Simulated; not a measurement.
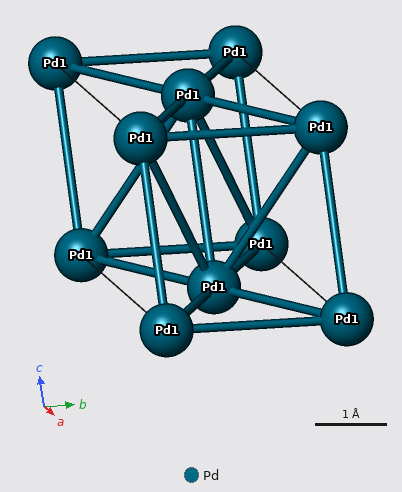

The structure (ball-and-stick view of the cell 2 times as large as that of the calculation, set on its symmetry axes, seen slightly off an axis; atoms are numbered from 1 in the order of the input).

# Mending a single-point calculation on Pd

System: Pd (1 atom in the cell, total charge +0.5).
Method of run A: DFT, PBE, plane waves, PAW, no spin polarisation.

The structure derives from an entry of the Crystallography Open Database. Some settings of this run were made unusual or wrong on purpose. Text and figures count atoms from 1; the logs count them from 0 in places.

### Input file, run A
```yaml
crystal:
  lattice:
    - [0.151916139, 2.123227881, 2.009431782]
    - [2.005755921, 0.155592, 2.005755921]
    - [2.009431782, 2.123227881, 0.151916139]
  atoms:
    - { symbol: Pd, position: [0.0, 0.0, 0.0] }
basis:
  ecutwfc: 420
kpoints:
  mp_grid: { grid: [16, 16, 16] }
hamiltonian:
  xc: pbe
scf:
  occupations: { method: gaussian, width: 0.1 }
  max_iter: 60
output:
  forces: true
  eigenvalues: true
  stress: true
total_charge: 0.5
```

Command:
```bash
dft run input.yaml --threads 1 --pin off --max-ram 1331MiB --backend cpu --events-out ev --progress --plain --runs-dir out
```

Hardware: 1 thread of an x86-64 CPU, shared host.

### Output, shortened to warnings, some set-up lines, iterations and results (run A)
```
Basis set: ecut = 420 eV, 297 PW (Γ), exchange–correlation on 40×40×40 points (8 copies of the dense FFT grid, shifted against one another)
Symmetry: 4 space group operations
k-points: 1098 of 4096
Initial density: superposition of atomic densities (neutral atoms scaled as one to the charged cell's electrons: chi_scale 0, normalization atom), corrected by the library's trained network
[...]
SCF iter   1: F=—  HF=-6982.993656 eV  |F-HF|=—  |Δ(HF+E_count)|=         —  Δρ=1.51e-1  dr2=3.08e0  ethr=1.77e-3  ⟨swp⟩=5.1  Hψ=87588  notcnv=0
SCF iter   2: F=—  HF=-6982.115640 eV  |F-HF|=—  |Δ(HF+E_count)|=   8.78e-1  Δρ=2.42e-2  dr2=9.21e-2  ethr=1.77e-3  ⟨swp⟩=2.7  Hψ=37404  notcnv=0  defer=6
SCF iter   3: F=—  HF=-6982.138467 eV  |F-HF|=—  |Δ(HF+E_count)|=   2.28e-2  Δρ=5.28e-3  dr2=1.53e-3  ethr=5.26e-4  ⟨swp⟩=2.1  Hψ=24279  notcnv=0  defer=6
SCF iter   4: F=—  HF=-6982.152432 eV  |F-HF|=—  |Δ(HF+E_count)|=   1.40e-2  Δρ=2.78e-3  dr2=5.88e-4  ethr=8.75e-6  ⟨swp⟩=2.4  Hψ=24312  notcnv=0  defer=6
SCF iter   5: F=—  HF=-6982.152621 eV  |F-HF|=—  |Δ(HF+E_count)|=   1.89e-4  Δρ=6.44e-4  dr2=4.66e-5  ethr=3.36e-6  ⟨swp⟩=2.0  Hψ=22810  notcnv=0  defer=6
SCF iter   6: F=—  HF=-6982.152632 eV  |F-HF|=—  |Δ(HF+E_count)|=   1.10e-5  Δρ=7.06e-5  dr2=4.50e-7  ethr=2.66e-7  ⟨swp⟩=2.7  Hψ=23815  notcnv=0  defer=6
SCF iter   7: F=-6982.152632 eV  HF=-6982.152632 eV  |F-HF|=7.67e-9  |Δ(HF+E_count)|=   1.33e-7  Δρ=1.20e-5  dr2=9.86e-9  ethr=5.71e-10  ⟨swp⟩=5.0  Hψ=62392  notcnv=0
SCF 1 converged in 7 iterations: F = -6982.152632 eV  dr2 = 9.86e-9
SCF converged after 7 iterations
Free energy (F): -6982.152632 eV
Harris-Foulkes:  -6982.152632 eV  (|F-HF|=7.67e-9)
Internal energy: -6982.140003 eV  (E = F + TS)
E sigma→0 (E₀):  -6982.146318 eV
Entropy (-TS):   -0.012629 eV (-12.629 meV/atom)
Fermi energy:    18.409419 eV
--- Per-component energies (eV) ---
  E_band       = -165.536432
  E_kinetic    = 500.633031
  E_local      = -1792.940686  (includes V_loc(G=0)·N_el)
  E_nonlocal   = 213.009215
  E_hartree    = 721.021217
  E_xc         = -162.871104
  E_vxc        = -203.972896  (∫ρ·V_xc dr)
  E_paw        = -3746.628686  (= ΣΔE_a)
  E_vpaw       = -324.303391  (= ΣTr[D̂ρ^β])
  E_aug_tail   = 0.000207  (compensation charges beyond the density's cutoff)
  E_ewald      = -2714.363198
  E_smearing   = -0.012629  (= −TS)
  E_closure    = 0.000000  (closes the sum)
  E_deformation_potential = 11.721889  (in the stress; not in F)
  Σ components = -6982.152632   (vs F -6982.152632, Δ=0.00e0)
--- Forces (eV/Å), atoms counted from 1 ---
  atom   1  Pd     0.00000000    -0.00000000     0.00000000
  max |Σ_I F_I| component: 3.85e-34 eV/Å
--- Stress (GPa, compression-positive) ---
       -5.957666      -5.203019      -8.732127
       -5.203056     -10.748008      -5.203056
       -8.732127      -5.203019      -5.957666
  P = ⅓ Tr σ = -7.5544 GPa (-75.544 kbar)
```

Diagnose this run and give a change of the input that cures it.

Answer. A setting was made wrong on purpose: a charge that the system can't hold (`total_charge`). So large a charge makes the cell unphysical, and its energy depends on the uniform background. The program still converged; that alone doesn't make its numbers results for the intended system.

A run of the same system that converges differs from this input as follows (lines with − go, lines with + come):
```diff
-  max_iter: 60
-total_charge: 0.5
```

### Output, shortened to warnings, some set-up lines, iterations and results (run B)
```
Basis set: ecut = 420 eV, 297 PW (Γ), exchange–correlation on 40×40×40 points (8 copies of the dense FFT grid, shifted against one another)
Symmetry: 4 space group operations
k-points: 1098 of 4096
Initial density: superposition of atomic densities (neutral atoms: chi_scale 0, normalization atom), corrected by the library's trained network
[...]
SCF iter   1: F=—  HF=-6972.788559 eV  |F-HF|=—  |Δ(HF+E_count)|=         —  Δρ=6.52e-3  dr2=3.35e-3  ethr=1.77e-3  ⟨swp⟩=5.0  Hψ=83499  notcnv=0
SCF iter   2: F=—  HF=-6972.787795 eV  |F-HF|=—  |Δ(HF+E_count)|=   7.64e-4  Δρ=2.66e-3  dr2=4.50e-4  ethr=1.86e-5  ⟨swp⟩=1.1  Hψ=23173  notcnv=0
SCF iter   3: F=—  HF=-6972.787812 eV  |F-HF|=—  |Δ(HF+E_count)|=   1.67e-5  Δρ=7.07e-4  dr2=5.68e-5  ethr=2.50e-6  ⟨swp⟩=2.0  Hψ=22507  notcnv=0
SCF iter   4: F=—  HF=-6972.787806 eV  |F-HF|=—  |Δ(HF+E_count)|=   5.38e-6  Δρ=2.44e-4  dr2=3.40e-6  ethr=3.15e-7  ⟨swp⟩=2.0  Hψ=19429  notcnv=0
SCF iter   5: F=—  HF=-6972.787808 eV  |F-HF|=—  |Δ(HF+E_count)|=   1.90e-6  Δρ=4.88e-5  dr2=1.72e-7  ethr=1.89e-8  ⟨swp⟩=2.1  Hψ=23261  notcnv=0
SCF iter   6: F=-6972.787808 eV  HF=-6972.787808 eV  |F-HF|=1.92e-10  |Δ(HF+E_count)|=   6.79e-8  Δρ=7.32e-6  dr2=3.53e-9  ethr=5.56e-10  ⟨swp⟩=4.1  Hψ=44786  notcnv=0
SCF 1 converged in 6 iterations: F = -6972.787808 eV  dr2 = 3.53e-9
SCF converged after 6 iterations
Free energy (F): -6972.787808 eV
Harris-Foulkes:  -6972.787808 eV  (|F-HF|=1.92e-10)
Internal energy: -6972.778490 eV  (E = F + TS)
E sigma→0 (E₀):  -6972.783149 eV
Entropy (-TS):   -0.009319 eV (-9.319 meV/atom)
Fermi energy:    19.057736 eV
--- Per-component energies (eV) ---
  E_band       = -148.779290
  E_kinetic    = 513.802927
  E_local      = -1802.288990  (includes V_loc(G=0)·N_el)
  E_nonlocal   = 217.233759
  E_hartree    = 731.811730
  E_xc         = -168.675695
  E_vxc        = -211.624908  (∫ρ·V_xc dr)
  E_paw        = -3750.299233  (= ΣΔE_a)
  E_vpaw       = -329.528387  (= ΣTr[D̂ρ^β])
  E_aug_tail   = 0.000210  (compensation charges beyond the density's cutoff)
  E_ewald      = -2714.363198
  E_smearing   = -0.009319  (= −TS)
  E_closure    = -0.000000  (closes the sum)
  Σ components = -6972.787808   (vs F -6972.787808, Δ=0.00e0)
--- Forces (eV/Å), atoms counted from 1 ---
  atom   1  Pd    -0.00000000     0.00000000     0.00000000
  max |Σ_I F_I| component: 1.23e-32 eV/Å
--- Stress (GPa, compression-positive) ---
        5.651749      -4.835513      -8.220129
       -4.835505       1.670406      -4.835505
       -8.220129      -4.835513       5.651749
  P = ⅓ Tr σ = 4.3246 GPa (43.246 kbar)
```

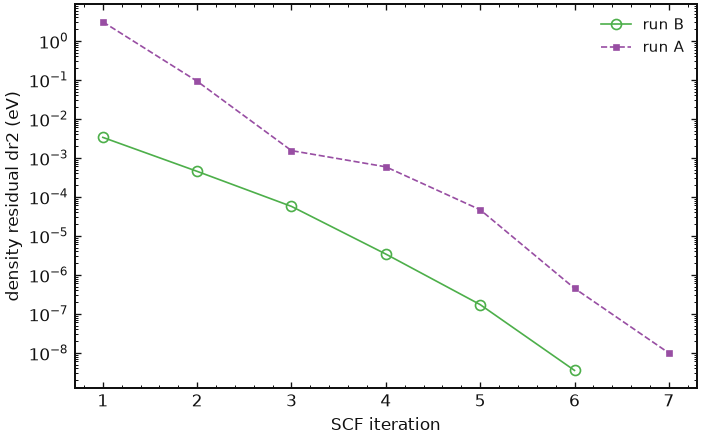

Convergence of the two runs: density residual dr2 against the SCF iteration. Run B takes 6 iterations in all, and run A takes 7.

### The two runs side by side

```tsv
quantity	run A	run B
outcome	converged	converged
free energy per atom (eV)	−6982.1526	−6972.7878
energy per atom, smearing taken to zero (eV)	−6982.1463	−6972.7831
gap on the mesh (eV)	0.00	0.00
pressure (GPa)	−7.55	4.32
largest force (eV/Å)	0.000	0.000
SCF iterations	7	6
irreducible k-points	1098	1098
plane waves at Γ	297	297
wall time (shared host)	34 s	26 s
```

The total energies belong to different systems, so their difference says nothing on which is more stable or more accurate. The pressure goes from −7.55 to 4.32 GPa. A charged cell is computed with a uniform neutralising background, so its energy and pressure depend on the cell and aren't those of a real crystal. The SCF takes 6 iterations against 7.
